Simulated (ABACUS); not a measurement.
**BAs: geometry relaxation (part 2 of 2)**

Continued. System: BAs (F-43m, 2 atoms in the cell). Method: Kohn-Sham DFT of a periodic cell, BP86, GBRV ultrasoft 1.5 PBE, no spin polarisation (ABACUS 3.10.1); cutoff 544.23 eV, 8×8×8 k-mesh, fermi-dirac of 0.05 eV. The structure derives from an entry of the Crystallography Open Database.

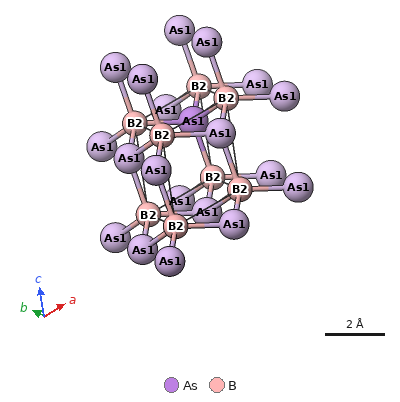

The geometry at step 1 of the log (ball-and-stick view of the cell of the calculation, seen slightly off an axis; neighbours outside the cell are drawn fainter; atoms are numbered from 1 in the order of the input).

### Log, continued
```
----------------------------------------------------------
     Energy           Rydberg                 eV
----------------------------------------------------------
 E_KohnSham     -46.8794528826       -637.8276783260
 E_Harris       -46.8789687926       -637.8210919432
 E_Fermi        0.6432215380         8.7514779935
----------------------------------------------------------

 PW ALGORITHM --------------- ION=   1  ELEC=   6--------------------------------

 Density error is 1.92292050597e-08
                          Error Threshold = 8.16009478299e-09
----------------------------------------------------------
     Energy           Rydberg                 eV
----------------------------------------------------------
 E_KohnSham     -46.8794530755       -637.8276809501
 E_Harris       -46.8794196956       -637.8272267940
 E_Fermi        0.6432977487         8.7525148931
----------------------------------------------------------

 PW ALGORITHM --------------- ION=   1  ELEC=   7--------------------------------

 Density error is 2.58052977531e-10
                          Error Threshold = 2.40365063246e-10
----------------------------------------------------------
     Energy           Rydberg                 eV
----------------------------------------------------------
 E_KohnSham     -46.8794530817       -637.8276810343
 E_KS(sigma->0) -46.8794530793       -637.8276810023
 E_Harris       -46.8794529224       -637.8276788672
 E_band         1.0054382923         13.6796897632
 E_one_elec     6.3359373553         86.2048502030
 E_Hartree      1.2977505916         17.6568026283
 E_xc           -34.7925534693       -473.3769751519
 E_Ewald        -19.7205875545       -268.3123586497
 E_entropy(-TS) -0.0000000047        -0.0000000640
 E_descf        0.0000000000         0.0000000000
 E_exx          0.0000000000         0.0000000000
 E_Fermi        0.6432953009         8.7524815888
----------------------------------------------------------

 charge density convergence is achieved
 final etot is -637.82768103 eV
 EFERMI = 8.7524815888 eV

 STATE ENERGY(eV) AND OCCUPATIONS    NSPIN == 1
 1/8 kpoint (Cartesian) = 0.0000 0.0000 0.0000 (869 pws)
       1       -6.96077     0.00390625
       2        8.13038     0.00390623
       3        8.13038     0.00390623
       4        8.13038     0.00390623
       5        11.4096    3.25119e-26
       6        11.4096    3.25119e-26
       7        11.4096    3.25119e-26
       8        12.4359    3.96590e-35

 2/8 kpoint (Cartesian) = 0.025888 0.025888 0.025888 (824 pws)
       1       -6.71346      0.0312500
       2        6.20431      0.0312500
       3        7.71279      0.0312500
       4        7.71279      0.0312500
       5        11.4311    1.69172e-25
       6        11.9654    3.87342e-30
       7        11.9654    3.87342e-30
       8        13.8258    2.68165e-46

 3/8 kpoint (Cartesian) = 0.051775 0.051775 0.051775 (815 pws)
       1       -5.99555      0.0312500
       2        3.31243      0.0312500
       3        7.02903      0.0312500
       4        7.02903      0.0312500
       5        11.0641    2.61084e-22
       6        12.7547    5.39160e-37
       7        12.7547    5.39160e-37
       8        15.8745    4.30472e-64

 4/8 kpoint (Cartesian) = 0.077663 0.077663 0.077663 (817 pws)
       1       -4.93994      0.0312500
       2       0.822616      0.0312500
       3        6.54621      0.0312500
       4        6.54621      0.0312500
       5        10.7714    9.08945e-20
       6        12.9605    8.80217e-39
       7        12.9605    8.80217e-39
       8        16.9812    1.05076e-73

 5/8 kpoint (Cartesian) = 0.10355 0.10355 0.10355 (796 pws)
       1       -4.22941      0.0156250
       2      -0.379888      0.0156250
       3        6.37884      0.0156250
       4        6.37884      0.0156250
       5        10.6687    3.54845e-19
       6        12.9256    8.84828e-39
       7        12.9256    8.84828e-39
       8        17.0877    6.23684e-75

 6/8 kpoint (Cartesian) = 0.0000 0.0000 0.051775 (817 pws)
       1       -6.63050      0.0234375
       2        6.65730      0.0234375
       3        7.02404      0.0234375
       4        7.02404      0.0234375
       5        10.7401    1.27540e-19
       6        12.8803    3.28386e-38
       7        12.8803    3.28386e-38
       8        13.4826    1.92485e-43

[... levels at 2 further k points ...]

------------------------------------------------------------------------------------------
 TOTAL-FORCE (eV/Angstrom)
------------------------------------------------------------------------------------------
                       As1         0.0000000000         0.0000000000         0.0000000000
                        B1         0.0000000000         0.0000000000         0.0000000000
------------------------------------------------------------------------------------------

----------------------------------------------------------------
 TOTAL-STRESS (KBAR)
----------------------------------------------------------------
         1.1165287129        -0.0000000000         0.0000000000
         0.0000000000         1.1165287129         0.0000000000
         0.0000000000         0.0000000000         1.1165287129
----------------------------------------------------------------
 TOTAL-PRESSURE: 1.116529 KBAR

 --------------------------------------------
 !FINAL_ETOT_IS -637.8276810342838417 eV
 --------------------------------------------
```

### File opt.log
```
       Step          Energy          fmax
LBFGS:    0     -637.814613        0.389706
LBFGS:    1     -637.820370        0.288650
LBFGS:    2     -637.827681        0.009807
```

### Standard output
```
ABACUS v3.10.1

               Atomic-orbital Based Ab-initio Computation at UStc

 dft_functional readin is: GGA_X_B88+GGA_C_P86
 dft_functional in pseudopot file is: PBE
 Please make sure this is what you need
 dft_functional readin is: GGA_X_B88+GGA_C_P86
 dft_functional in pseudopot file is: PBE
 Please make sure this is what you need
 UNIFORM GRID DIM        : 25 * 25 * 25
 UNIFORM GRID DIM(BIG)   : 40 * 40 * 40
 UNIFORM GRID DIM(DENSE) : 40 * 40 * 40
func,idGGA_X_B88 106
func,idGGA_C_P86 132
 ---------------------------------------------------------
 Self-consistent calculations for electrons
 ---------------------------------------------------------
 SPIN    KPOINTS         PROCESSORS  THREADS
 1       29              4           4
 ---------------------------------------------------------
 Use plane wave basis
 ---------------------------------------------------------
 ELEMENT NATOM       XC
 As      1
 B       1
 ---------------------------------------------------------
 Initial plane wave basis and FFT box
 ---------------------------------------------------------
 -------------------------------------------
 SELF-CONSISTENT :
 -------------------------------------------
 START CHARGE      : atomic
 ITER       ETOT/eV          EDIFF/eV         DRHO
 DA1     -6.37334112e+02   0.00000000e+00   1.4989e-01
 DA2     -6.37767409e+02  -4.33296269e-01   2.0489e-02
 DA3     -6.37818425e+02  -5.10163733e-02   8.6637e-04
 DA4     -6.37820232e+02  -1.80684334e-03   9.7866e-06
 DA5     -6.37820367e+02  -1.35312885e-04   6.3921e-07
 DA6     -6.37820370e+02  -2.42263376e-06   1.8116e-08
 DA7     -6.37820370e+02  -7.76505369e-08   2.7306e-10
----------------------------------------------------------------
 TOTAL-STRESS (KBAR)
----------------------------------------------------------------
        33.6572646222         0.0000000000         0.0000000000
        -0.0000000000        33.6572646222         0.0000000000
        -0.0000000000         0.0000000000        33.6572646222
----------------------------------------------------------------
 TOTAL-PRESSURE: 33.657265 KBAR
```

### Trajectory as extended XYZ (Å, eV, eV/Å), 3 frames, from step=0 to step=2
```
2
Lattice="0.0000 2.3885 2.3885 2.3885 0.0000 2.3885 2.3885 2.3885 0.0000" Properties=species:S:1:pos:R:3:forces:R:3 step=0 energy=-637.81461 pressure_GPa=4.58
As    3.5827    3.5827    3.5827    0.0000   0.0000   0.0000
B     0.0000    0.0000    0.0000    0.0000   0.0000   0.0000
2
Lattice="0.0000 2.3952 2.3952 2.3952 0.0000 2.3952 2.3952 2.3952 0.0000" Properties=species:S:1:pos:R:3:forces:R:3 step=1 energy=-637.82037 pressure_GPa=3.37
As    3.5927    3.5927    3.5927    0.0000   0.0000   0.0000
B     0.0000    0.0000    0.0000    0.0000   0.0000   0.0000
2
Lattice="0.0000 2.4143 2.4143 2.4143 0.0000 2.4143 2.4143 2.4143 0.0000" Properties=species:S:1:pos:R:3:forces:R:3 step=2 energy=-637.82768 pressure_GPa=0.11
As    3.6214    3.6214    3.6214    0.0000   0.0000   0.0000
B     0.0000    0.0000    0.0000    0.0000   0.0000   0.0000
```

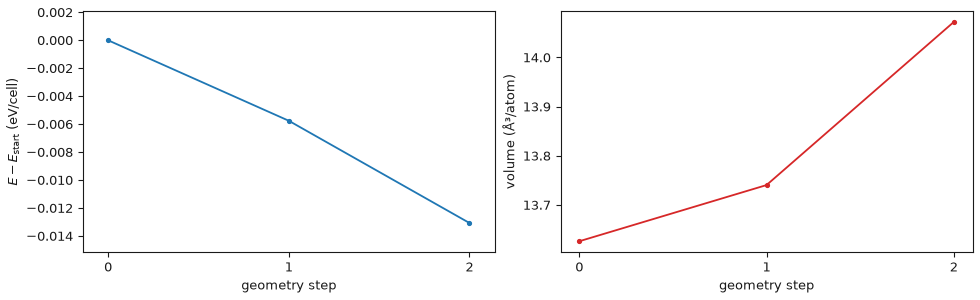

Progress of the relaxation, step by step (steps are counted from 0).

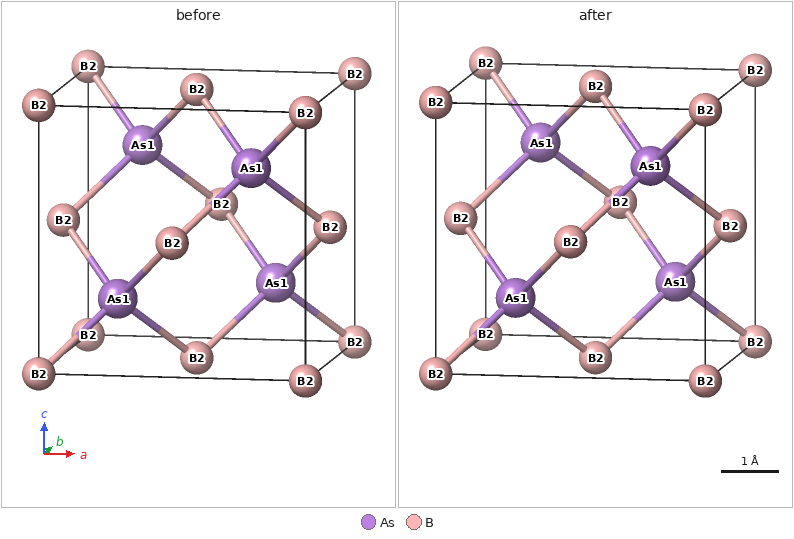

Before (left) and after (right) the relaxation, at one scale (ball-and-stick view of the cell 4 times as large as that of the calculation, set on its symmetry axes, seen slightly off an axis). The atoms keep their places relative to the cell (all moves are under 0.005 Å). The drawn cell changes as follows: a = b = c 4.777 → 4.829 Å (+1.1 %); the volume changes by +3.3 %. Among the contacts that change: As1–B2 2.069 → 2.091 Å. The space group stays F-43m (No. 216). After 2 geometry steps the energy has fallen by 13.1 meV per cell of the calculation. All forces vanish by symmetry, so only the cell relaxes. Pressure: 4.58 GPa at the start and 0.11 GPa at the end. (Atoms are counted from 1 in the order of the input.)

This output came from the following input.

### Input file
```python
"""Relaxation by an ASE optimiser with ABACUS as a small file-based calculator."""
import re
import subprocess
import numpy as np
from ase.calculators.calculator import Calculator, all_changes
from ase.filters import FrechetCellFilter
from ase.io import read
from ase.optimize import LBFGS
from ase.stress import full_3x3_to_voigt_6_stress
from ase.units import Bohr, GPa

atoms = read("BAs.xyz")
atoms = atoms[(-atoms.numbers).argsort(kind="stable")]  # ABACUS lists atoms element by element
pseudo = {'As': 'as_pbe_v1.uspp.F.UPF', 'B': 'b_pbe_v1.4.uspp.F.UPF'}
orbital = {}
magmoms = None
kmesh = [8, 8, 8]
params = {
    'suffix': 'BAs',
    'calculation': 'scf',
    'basis_type': 'pw',
    'pseudo_dir': './',
    'symmetry': 1,
    'dft_functional': 'GGA_X_B88+GGA_C_P86',
    'ecutwfc': 40,
    'pseudo_rcut': 10,
    'nspin': 1,
    'nbands': 8,
    'ks_solver': 'dav',
    'smearing_method': 'fd',
    'smearing_sigma': 0.00367493,
    'scf_thr': 1e-08,
    'scf_nmax': 100,
    'mixing_type': 'broyden',
    'mixing_beta': 0.7,
    'cal_force': 1,
    'cal_stress': 1,
    'ecutrho': 320,
    'kpar': 4,
}


def write_input(atoms):
    symbols = atoms.get_chemical_symbols()
    elements = list(dict.fromkeys(symbols))
    lines = ["ATOMIC_SPECIES"] + [f"{e} {atoms.get_masses()[symbols.index(e)]:.4f} {pseudo[e]}" for e in elements]
    if orbital:
        lines += ["", "NUMERICAL_ORBITAL"] + [orbital[e] for e in elements]
    lines += ["", "LATTICE_CONSTANT", f"{1 / Bohr:.10f}", "", "LATTICE_VECTORS"]
    lines += [" ".join(f"{x:.10f}" for x in v) for v in atoms.cell]
    lines += ["", "ATOMIC_POSITIONS", "Direct"]
    for e in elements:
        lines += ["", e, "0.0", str(symbols.count(e))]
        for i, p in enumerate(atoms.get_scaled_positions(wrap=False)):
            if symbols[i] == e:
                mag = "" if magmoms is None else " mag " + " ".join(str(x) for x in (magmoms[i] if isinstance(magmoms[i], list) else [magmoms[i]]))
                lines.append(" ".join(f"{x:.10f}" for x in p) + " 1 1 1" + mag)
    open("STRU", "w").write("\n".join(lines) + "\n")
    open("KPT", "w").write("K_POINTS\n0\nGamma\n%d %d %d 0 0 0\n" % tuple(kmesh))
    open("INPUT", "w").write("INPUT_PARAMETERS\n" + "".join(f"{k:<20s}{v}\n" for k, v in params.items()))


class Abacus(Calculator):
    implemented_properties = ["energy", "free_energy", "forces", "stress"]

    def calculate(self, atoms=None, properties=("energy",), system_changes=all_changes):
        super().calculate(atoms, properties, system_changes)
        write_input(self.atoms)
        subprocess.run(['mpirun', '-np', '4', 'abacus'], check=True)
        log = open("OUT.BAs/running_scf.log").read()
        if "charge density convergence is achieved" not in log:
            raise RuntimeError("SCF not converged")
        rows = lambda title, n: np.array([l.split()[-3:] for l in log.split(title)[-1].split("\n")[2:2 + n]], float)
        energy = float(re.findall(r"FINAL_ETOT_IS (\S+)", log)[-1])
        stress = -rows("TOTAL-STRESS", 3) / 10 * GPa  # ABACUS prints kbar, compression positive
        self.results = dict(energy=energy, free_energy=energy, forces=rows("TOTAL-FORCE", len(self.atoms)), stress=full_3x3_to_voigt_6_stress(stress))


atoms.calc = Abacus()
opt = LBFGS(FrechetCellFilter(atoms), logfile="opt.log", trajectory="relax.traj")
print("optimiser converged:", opt.run(fmax=0.03, steps=60))
```

### File BAs.xyz
```
2
Lattice="0.0000000000 2.3885000000 2.3885000000 2.3885000000 0.0000000000 2.3885000000 2.3885000000 2.3885000000 0.0000000000" Properties=species:S:1:pos:R:3 pbc="T T T"
As     3.5827500000      3.5827500000      3.5827500000
B      0.0000000000      0.0000000000      0.0000000000
```

### File INPUT
```
INPUT_PARAMETERS
suffix              BAs
calculation         scf
basis_type          pw
pseudo_dir          ./
symmetry            1
dft_functional      GGA_X_B88+GGA_C_P86
ecutwfc             40
pseudo_rcut         10
nspin               1
nbands              8
ks_solver           dav
smearing_method     fd
smearing_sigma      0.00367493
scf_thr             1e-08
scf_nmax            100
mixing_type         broyden
mixing_beta         0.7
cal_force           1
cal_stress          1
ecutrho             320
kpar                4
```

### File STRU
```
ATOMIC_SPECIES
As 74.9216 as_pbe_v1.uspp.F.UPF
B 10.8100 b_pbe_v1.4.uspp.F.UPF

LATTICE_CONSTANT
1.8897261258

LATTICE_VECTORS
0.0000000000 2.4142774833 2.4142774833
2.4142774833 0.0000000000 2.4142774833
2.4142774833 2.4142774833 0.0000000000

ATOMIC_POSITIONS
Direct

As
0.0
1
0.7500000000 0.7500000000 0.7500000000 1 1 1

B
0.0
1
0.0000000000 0.0000000000 -0.0000000000 1 1 1
```

### File KPT
```
K_POINTS
0
Gamma
8 8 8 0 0 0
```

Run as:
```bash
OMP_NUM_THREADS=1 python run_abacus.py > log
```

### Key numbers

| quantity | value |
| --- | --- |
| outcome | converged |
| space group (tolerance 0.01 Å) | F-43m (216) |
| electrons treated | 8 |
| free energy | −637.8277 eV |
| Fermi energy | 8.752 eV |
| gap on the k-point mesh | 1.28 eV |
| pressure | 0.11 GPa |
| final volume | 28.14 Å³ |
| largest force (length of the vector) at the end | under 0.001 eV/Å |
| final cell | a = 3.414 Å, b = 3.414 Å, c = 3.414 Å, α = 60.00°, β = 60.00°, γ = 60.00° |
| hardware | 4 threads of Intel Xeon (Sapphire Rapids), 16 GiB of memory available, shared host |
